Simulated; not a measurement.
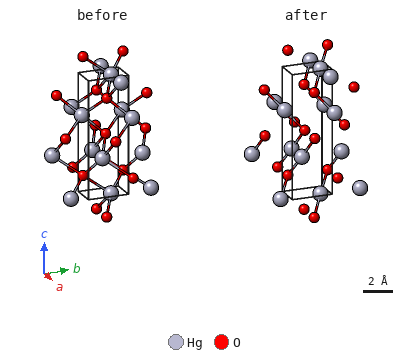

The structure of a crystal of HgO (a generated structure, set up in P3_221) (coarse preliminary run) before (left) and after (right) a relaxation, at one scale.

Style: ball-and-stick. Shown: the cell of the calculation, slightly off an axis.

Case: Te → O on all its sites, cell and atoms relaxed.

All numbers below come from DFT PBE+D3(BJ), scalar-relativistic, plane waves, PAW. (plane-wave cutoff 420 eV; k-point mesh 6 × 6 × 4; occupations gaussian; smearing width 0.1 eV; no spin polarisation; cell and atoms relaxed; force threshold 0.05 eV/Å; at most 60 steps)

Describe what moved and what it gained.

Answer. The energy falls by 104 meV per atom in 5 accepted moves (6 points after the start). The largest force component goes from 0.68 to 0.018 eV/Å. Pressure: −6.46 GPa at the start and 0.13 GPa at the end. At 1 point the geometry stayed and the basis and grid were re-selected for the new cell (energy shift of 2.5 meV per atom at most each time). The largest moves relative to the cell, 0.41 Å, are those of Hg atoms. Largest moves by element: Hg 0.41 Å, O 0.34 Å. The volume changes by +3.6 %, with a = b 3.689 → 3.664 Å (−0.7 %), c 8.359 → 8.785 Å (+5.1 %). Near-neighbour distances that change, for instance: Hg–O 2.550 → 2.897 Å, Hg–O 2.245 → 2.046 Å. Among the angles between lasting bonds that change: O–Hg–O 165.5° → 177.7°. The space group stays P3_221 (No. 154). Cost: 33 s on 1 thread of Intel(R) Xeon(R) 6975P-C (Granite Rapids), on a shared host, peak memory 0.43 GiB.
